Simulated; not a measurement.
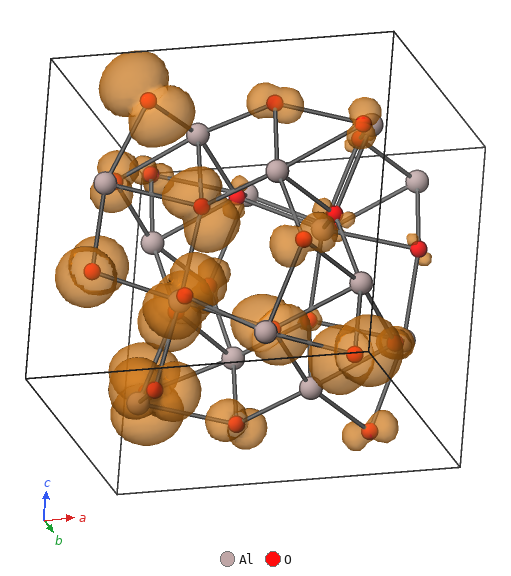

The picture shows: Al$_{5}$O$_{8}$ (cell with a defect). Isosurfaces of the spin density (up minus down) at +0.03 (orange) and −0.03 e/Å³ (purple), seen at an oblique angle. Sticks mark near contacts.

Spin-polarised.

Computed with an electronic-structure code, DFT PBEsol, scalar-relativistic, plane waves, PAW.

The density is the valence pseudo-density of a PAW calculation; it isn't the true density close to the nuclei.

Question: Which atoms carry the moments, and with what signs?

Answer: The largest spin moments sit on O: +0.4 μB (×3) in one cell of 39 atoms, with smaller moments on other sites: O (up to +0.18 μB): parallel moments (a ferromagnetic arrangement) in this solution. The cell of the calculation (39 atoms) carries 3.0 μB of net spin moment. Only one sign reaches the isovalue.

The PBEsol relaxation behind this (39 atoms in its input) took 1.8 min of wall time on 8 threads of Arm Neoverse V1, with a peak memory of 1.8 GiB. The host was shared, so the time is rough. The program was a development build.
